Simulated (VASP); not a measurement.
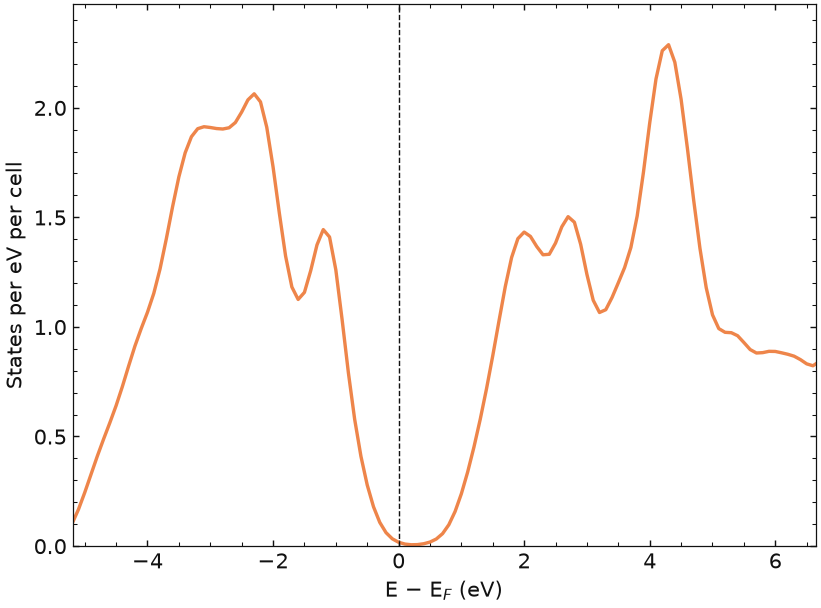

Density of states. Energies are counted from the Fermi level. The DOS curve is built from the levels of the k mesh with Gaussians 0.55 eV wide, which also blur the band edges; ripples of that width can come from the mesh.

System: rocksalt PbSe, space group Fm-3m, 2 atoms in the primitive cell.

```
Pb Se
1.0
     0.00000    3.05226    3.05226
     3.05226    0.00000    3.05226
     3.05226    3.05226    0.00000
Pb Se
1 1
Direct
  0.00000 0.00000 0.00000
  0.50000 0.50000 0.50000
```

Level of theory: TB-mBJ, VASP PAW PBE potentials, release 64 (Pb_d, Se), no spin polarisation, no spin-orbit coupling, 10×10×10 k mesh, 520 eV cutoff; code VASP.

Metal or insulator, going by the density of states?

There is a gap; over the k points computed it is 0.83 eV (direct to within 0.02 eV).

The PAW data sets were made with another functional. Spin-orbit coupling is left out, which matters for Pb and Se. This is a model potential built to give gaps, with no total energy. The cell was relaxed beforehand with PBEsol.

Run time: the TB-mBJ band structure behind this (2 atoms in its input) took 71 s on one MPI rank of Intel Xeon 6975P-C (Granite Rapids). The command was `mpirun -np 1 vasp_std > vasp.out`. The host was shared, so the time is rough.
